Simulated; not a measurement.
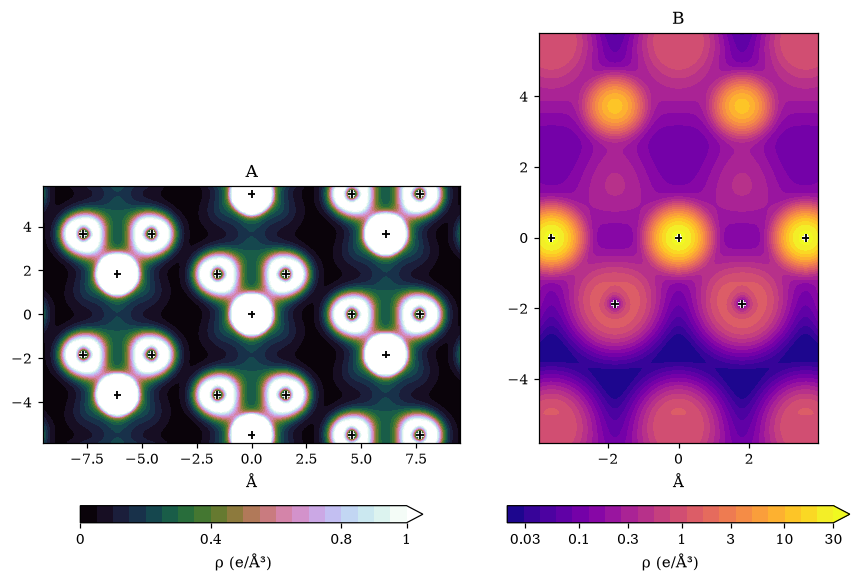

The valence pseudo-density of 2 systems, each on a plane through atoms (crosses mark nuclei in the plane).

Level of theory: DFT, HSE06, plane waves, PAW.

System 1: HfS3, the (101) plane of the conventional cell. Space group P2₁/m; a cell that goes back to a database of computed crystals (as listed there, or changed since), not necessarily the ambient phase; started from the database structure prototype, which need not be the ambient phase.

```
CELL_PARAMETERS angstrom
5.10359 0.00000 0.01018
0.00000 3.59721 0.00000
-1.18038 0.00000 8.90673
ATOMIC_POSITIONS crystal
Hf 0.28505 0.75000 0.65473
Hf 0.71495 0.25000 0.34527
S 0.87675 0.75000 0.16991
S 0.12325 0.25000 0.83009
S 0.23768 0.25000 0.44668
S 0.76232 0.75000 0.55332
S 0.53020 0.25000 0.82764
S 0.46980 0.75000 0.17236
```

System 2: WS2, the (110) plane of the conventional cell. Space group R3m; started from the 3R (MoS2) bulk prototype, which need not be the ambient phase; changed on purpose from its base cell (uniaxial z strain -2.0%).

Q: Match each panel to its system.

A: Panel A is system 2, WS2: the plane holds W and S. W–S (2.40 Å): ρ at the midpoint is about 0.64 e/Å³. Panel B is system 1, HfS3: the plane holds Hf and S. Hf–S (2.60 Å): ρ is about 0.42 e/Å³ halfway.

Time and hardware: of two timed runs behind this (HSE06 single point; inputs of 3 to 8 atoms), the shorter took 3.3 min of wall time and the longer 6.2 min, on 4 threads of AMD EPYC (Zen 3). Launch command of the longer: `dft run input.yaml --threads 4 --pin off --max-ram 7372MiB --backend cpu --events-out ev --progress --plain --runs-dir out`. The hosts were shared with other jobs. The program was a development build.
